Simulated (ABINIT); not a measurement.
# Zn: optical-spectrum calculation (part 1 of 2)

System: Zn (Im-3m, 1 atom in the cell).
Method: Kohn-Sham DFT of a periodic cell, LDA, PseudoDojo NC SR LDA v0.4.1 standard, no spin polarisation (ABINIT 10.8.3).

The structure derives from a Materials Project entry.

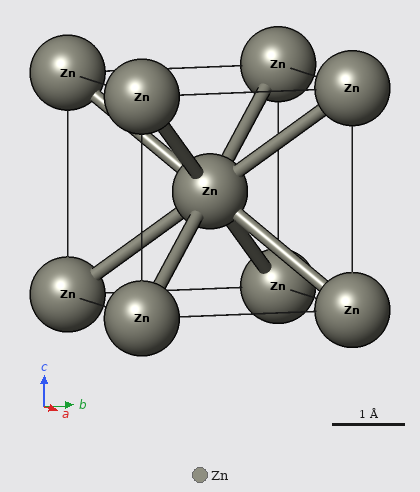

*The structure as given in the input (ball-and-stick view of the cell 2 times as large as that of the calculation, set on its symmetry axes, seen slightly off an axis). An atom can appear more than once, as a periodic image.*

Near neighbours in the periodic cell (some may lie outside the picture): Zn has 8 Zn at 2.72 Å.

Input
```
# Datasets
ndtset 3

# Pseudopotentials
pp_dirpath "./"
pseudos "Zn.upf"

# Structure
acell 3*1.0
rprim
    -2.9650502094     2.9650502094     2.9650502094
     2.9650502094    -2.9650502094     2.9650502094
     2.9650502094     2.9650502094    -2.9650502094
ntypat 1
znucl 30
natom 1
typat 1
xred
            0.0            0.0            0.0

# Plane-wave basis
ecut 40.0

# k points
ngkpt 16 16 16
nshiftk 2
shiftk
     0.2500000000     0.2500000000     0.2500000000
    -0.2500000000    -0.2500000000    -0.2500000000
istwfk *1

# Exchange and correlation
ixc 7

# Bands and occupations
occopt 4
tsmear 0.1 eV

# SCF cycle
nstep 80

# Output
iomode 3
prteig 0
prtebands 0

# Dataset 1: ground state
nband1 14
tolvrs1 1.0e-12
prtden1 1
prtwf1 0
kptopt1 1

# Dataset 2: empty bands at fixed density
iscf2 -3
getden2 1
nband2 22
nbdbuf2 4
tolwfr2 1.0e-12
nstep2 120
prtden2 0
kptopt2 1

# Dataset 3: wave functions and velocity matrix elements in the full zone
optdriver3 8
wfk_task3 "wfk_optics_fullbz"
getwfk3 2
nband3 18
kptopt3 1
prtevk3 1
inclvkb3 2
```

File optic.abi
```
&FILES
 ddkfile_1 = 'runo_DS3_1_EVK.nc',
 ddkfile_2 = 'runo_DS3_2_EVK.nc',
 ddkfile_3 = 'runo_DS3_3_EVK.nc',
 wfkfile = 'runo_DS3_WFK.nc'
/
&PARAMETERS
 broadening = 0.005512,
 domega = 0.002,
 maxomega = 0.8,
 scissor = 0.000000,
 tolerance = 0.002
/
&COMPUTATIONS
 num_lin_comp = 1,
 lin_comp = 11,
 num_nonlin_comp = 0
/
```

Run on 1 thread of Arm Neoverse V2, 24 GiB of memory available, shared host.

Command:
```bash
abinit run.abi > log 2>&1
optic optic.abi > optic.log 2>&1
```

The program's output
```
.Version 10.8.3 of ABINIT
 DATASET    1 : space group Im -3 m (#229); Bravais cI (body-center cubic)
================================================================================
 Values of the parameters that define the memory need for DATASET  1.
     intxc =       0    ionmov =       0      iscf =       7    lmnmax =       6
     lnmax =       6     mgfft =      30  mpssoang =       3    mqgrid =    3001
     natom =       1  nloc_mem =       1    nspden =       1   nspinor =       1
    nsppol =       1      nsym =      48    n1xccc =    2501    ntypat =       1
    occopt =       4   xclevel =       1
       mpw =        1275          nfft =       27000          nkpt =         240
================================================================================
================================================================================

 DATASET    2 : space group Im -3 m (#229); Bravais cI (body-center cubic)
================================================================================
 Values of the parameters that define the memory need for DATASET  2.
     intxc =       0    ionmov =       0      iscf =      -3    lmnmax =       6
     lnmax =       6     mgfft =      30  mpssoang =       3    mqgrid =    3001
     natom =       1  nloc_mem =       1    nspden =       1   nspinor =       1
    nsppol =       1      nsym =      48    n1xccc =    2501    ntypat =       1
    occopt =       4   xclevel =       1
       mpw =        1275          nfft =       27000          nkpt =         240
================================================================================
================================================================================

 DATASET    3 : space group Im -3 m (#229); Bravais cI (body-center cubic)
================================================================================
 Values of the parameters that define the memory need for DATASET  3.
     intxc =       0    ionmov =       0      iscf =       7    lmnmax =       6
     lnmax =       6     mgfft =      30  mpssoang =       3    mqgrid =    3001
     natom =       1  nloc_mem =       1    nspden =       1   nspinor =       1
    nsppol =       1      nsym =      48    n1xccc =    2501    ntypat =       1
    occopt =       4   xclevel =       1
       mpw =        1275          nfft =       27000          nkpt =         240
================================================================================
================================================================================

--------------------------------------------------------------------------------
------------- Echo of variables that govern the present computation ------------
--------------------------------------------------------------------------------
 -outvars: echo values of preprocessed input variables --------
            acell      1.0000000000E+00  1.0000000000E+00  1.0000000000E+00 Bohr
              amu      6.53900000E+01
             ecut      4.00000000E+01 Hartree
           getden1          0
           getden2          1
           getden3          0
           getwfk1          0
           getwfk2          0
           getwfk3          2
             iscf1          7
             iscf2         -3
             iscf3          7
              ixc           7
           jdtset        1    2    3
                       outvar_i_n : Printing only first  50 k-points.
         kptrlatt       16    0   16      0   16   16    -16  -16    0
          kptrlen      9.48816067E+01
            natom           1
            nband1         14
            nband2         22
            nband3         18
           nbdbuf1          0
           nbdbuf2          4
           nbdbuf3          0
           ndtset           3
            ngfft          30      30      30
             nkpt         240
            nstep1         80
            nstep2        120
            nstep3         80
             nsym          48
           ntypat           1
                       prtocc : prtvol=0, do not print more k-points.
                       prtocc : prtvol=0, do not print more k-points.
                       prtocc : prtvol=0, do not print more k-points.
           occopt           4
        optdriver1          0
        optdriver2          0
        optdriver3          8
           prtden1          1
           prtden2          0
           prtden3          1
        prtebands           0
           prteig           0
           prtevk1          0
           prtevk2          0
           prtevk3          1
            prtwf1          0
            prtwf2          1
            prtwf3          1
            rprim     -2.9650502094E+00  2.9650502094E+00  2.9650502094E+00
                       2.9650502094E+00 -2.9650502094E+00  2.9650502094E+00
                       2.9650502094E+00  2.9650502094E+00 -2.9650502094E+00
           shiftk      5.00000000E-01  5.00000000E-01 -5.00000000E-01
          spgroup         229
           tolvrs1     1.00000000E-12
           tolvrs2     0.00000000E+00
           tolvrs3     0.00000000E+00
           tolwfr1     0.00000000E+00
           tolwfr2     1.00000000E-12
           tolwfr3     0.00000000E+00
           tsmear      3.67493222E-03 Hartree
            typat      1
         wfk_task1          0
         wfk_task2          0
         wfk_task3          7
                       outvars : Printing only first  50 k-points.
            znucl       30.00000

================================================================================

 chkinp: Checking input parameters for consistency, jdtset=   1.

 chkinp: Checking input parameters for consistency, jdtset=   2.

 chkinp: Checking input parameters for consistency, jdtset=   3.

================================================================================
== DATASET  1 ==================================================================

--- !DatasetInfo
iteration_state: {dtset: 1, }
dimensions: {natom: 1, nkpt: 240, mband: 14, nsppol: 1, nspinor: 1, nspden: 1, mpw: 1275, }
cutoff_energies: {ecut:  40.0, pawecutdg:  -1.0, }
electrons: {nelect:   2.00000000E+01, charge:   0.00000000E+00, occopt:   4.00000000E+00, tsmear:   3.67493222E-03, }
meta: {optdriver: 0, ionmov: 0, optcell: 0, iscf: 7, paral_kgb: 0, }
...

 Exchange-correlation functional for the present dataset will be:
  LDA: Perdew-Wang 92 LSD fit to Ceperley-Alder data - ixc=7
  J.P.Perdew and Y.Wang, PRB 45, 13244 (1992)

 Real(R)+Recip(G) space primitive vectors, cartesian coordinates (Bohr,Bohr^-1):
 R(1)= -2.9650502  2.9650502  2.9650502  G(1)=  0.0000000  0.1686312  0.1686312
 R(2)=  2.9650502 -2.9650502  2.9650502  G(2)=  0.1686312  0.0000000  0.1686312
 R(3)=  2.9650502  2.9650502 -2.9650502  G(3)=  0.1686312  0.1686312  0.0000000
 Unit cell volume ucvol=  1.0426923E+02 bohr^3
 Angles (23,13,12)=  1.09471221E+02  1.09471221E+02  1.09471221E+02 degrees

 getcut: wavevector=  0.0000  0.0000  0.0000  ngfft=  30  30  30
         ecut(hartree)=     40.000   => boxcut(ratio)=   2.05179

--- Pseudopotential description ------------------------------------------------
- pspini: atom type   1  psp file is ./Zn.upf
  30.00000  20.00000  180309                  znucl, zion, pspdat
12 -1012 2 -1 1296                            pspcod,pspxc,lmax,lloc,mmax
     nproj     2     2     2

   5.34606353E+02                                ecore*ucvol(ha*bohr**3)
--------------------------------------------------------------------------------

================================================================================

--- !BeginCycle
iteration_state: {dtset: 1, }
solver: {iscf: 7, nstep: 80, nline: 4, wfoptalg: 0, }
tolerances: {tolvrs: 1.00E-12, }
...

     iter   Etot(hartree)      deltaE(h)  residm     vres2
 ETOT  1  -208.75405782235    -2.088E+02 4.995E-01 8.616E+00
 ETOT  2  -208.91611978035    -1.621E-01 2.252E-02 1.208E-01
 ETOT  3  -208.91615405645    -3.428E-05 2.258E-03 1.173E-01
 ETOT  4  -208.91619116460    -3.711E-05 1.607E-03 1.729E-02
 ETOT  5  -208.91619800560    -6.841E-06 8.999E-04 2.926E-05
 ETOT  6  -208.91619801486    -9.263E-09 7.374E-04 3.434E-06
 ETOT  7  -208.91619801629    -1.429E-09 4.109E-04 4.391E-08
 ETOT  8  -208.91619801631    -1.214E-11 2.661E-04 2.742E-10
 ETOT  9  -208.91619801631    -7.958E-13 1.318E-04 9.095E-14

 At SCF step    9       vres2   =  9.10E-14 < tolvrs=  1.00E-12 =>converged.

 Cartesian components of stress tensor (hartree/bohr^3)
  sigma(1 1)=  2.89715551E-04  sigma(3 2)=  0.00000000E+00
  sigma(2 2)=  2.89715551E-04  sigma(3 1)=  0.00000000E+00
  sigma(3 3)=  2.89715551E-04  sigma(2 1)=  0.00000000E+00
```
